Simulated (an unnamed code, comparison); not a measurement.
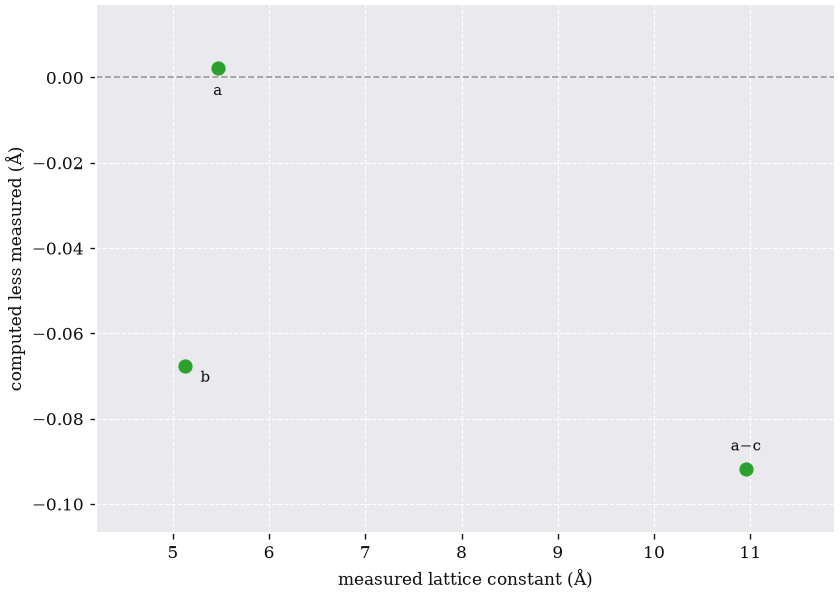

The plot gives the computed comparison of calculated and measured values of the lattice constant for ZnI₂O₆ (monoclinic), space group P2_1 (No. 4). The deviations are plotted against the measured values.

Calculation (unnamed code): density functional and related methods for the ideal system with static nuclei, beside a published experiment.

measurement temperature 300 K; method PBEsol; wave cutoff 420 eV; k mesh 4x6x4.

The measurement: powder XRD, Rietveld refinement; powder.

> How well does the calculation follow the measurement?

The mean deviation, computed less measured, is −0.05 Å and the mean absolute deviation 0.05 Å.

> Which value is missed most?

The largest miss is that of a−c: 10.86 computed against 10.95 Å measured.

Note: about the measurement of a: room-temperature powder with preferred orientation; same lattice vector in both settings; room temperature against static; about the measurement of a−c: room-temperature powder with preferred orientation; the paper's b is the a−c diagonal of the standard cell, since reducing the paper's cell gives an obtuse beta of about 90.4°; about the measurement of b: room-temperature powder with preferred orientation; the paper's unique axis c is the unique axis b of the standard setting.

Notes kept with the whole set of runs made for this paper; some concern runs or levels that aren't shown here:
- Cells, moduli and phonons were computed without spin-orbit coupling.
- Plain PBE (with or without D3, U or spin-orbit coupling) is not among the levels shown.
- r2SCAN is not among the levels shown.

Time and hardware: 4 of the runs behind this (unnamed code; inputs of 18 atoms) needed 6.8 s to 5.1 min of wall time each, on 8 threads of Arm Neoverse V2. Among them: PBEsol cell relaxation, 3 min. Launch command: `dft run input.yaml --threads 8 --pin off --max-ram 22528MiB --backend cpu --events-out ev --progress --plain --runs-dir out`. The hosts were shared, and the unnamed code was a development build.
